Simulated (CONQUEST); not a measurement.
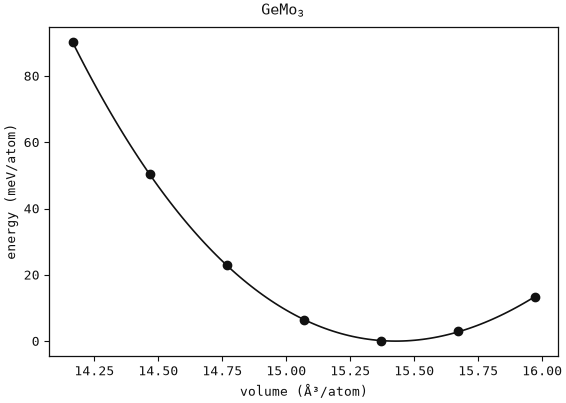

Plotted: energy against volume for GeMo₃, space group Pm-3n (No. 223).

The given structure:
```yaml
crystal:
  lattice:
    - [4.93996, 0.00000, 0.00000]
    - [0.00000, 4.93996, 0.00000]
    - [0.00000, 0.00000, 4.93996]
  atoms:
    - { symbol: Mo, position: [0.00000, 0.25000, 0.50000] }
    - { symbol: Mo, position: [0.00000, 0.75000, 0.50000] }
    - { symbol: Mo, position: [0.75000, 0.50000, 0.00000] }
    - { symbol: Mo, position: [0.25000, 0.50000, 0.00000] }
    - { symbol: Mo, position: [0.50000, 0.00000, 0.25000] }
    - { symbol: Mo, position: [0.50000, 0.00000, 0.75000] }
    - { symbol: Ge, position: [0.50000, 0.50000, 0.50000] }
    - { symbol: Ge, position: [0.00000, 0.00000, 0.00000] }
```

Computed with CONQUEST 1.3: DFT in numerical atomic orbitals with pseudopotentials, no spin polarisation; energies at scaled volumes of the given cell, shape and fractions fixed, counted from the fit's minimum, third-order Birch-Murnaghan fit. Level: PBE.

k mesh 3×3×3; occupations Fermi–Dirac; smearing width 0.05 eV; potentials PseudoDojo NC PBE; program settings basis DZP, grid points 48,48,48.

From this curve and the settings, what does the calculation give for the pressure at the same points?

The pressure falls from 24.40 GPa at volume 14.16 Å³/atom to −7.39 GPa at 15.97 Å³/atom, and changes sign near 15.43 Å³/atom.

| volume (Å³/atom) | pressure (GPa) |
| --- | --- |
| 14.16 | 24.40 |
| 14.47 | 17.73 |
| 14.77 | 11.70 |
| 15.07 | 5.72 |
| 15.37 | 0.83 |
| 15.67 | −3.71 |
| 15.97 | −7.39 |

Limits of the calculation: coarse k mesh.

The PBE equation of state behind this took 11 min of wall time on one thread of Intel Xeon 6975P-C (Granite Rapids). The host was shared, so the time is rough.
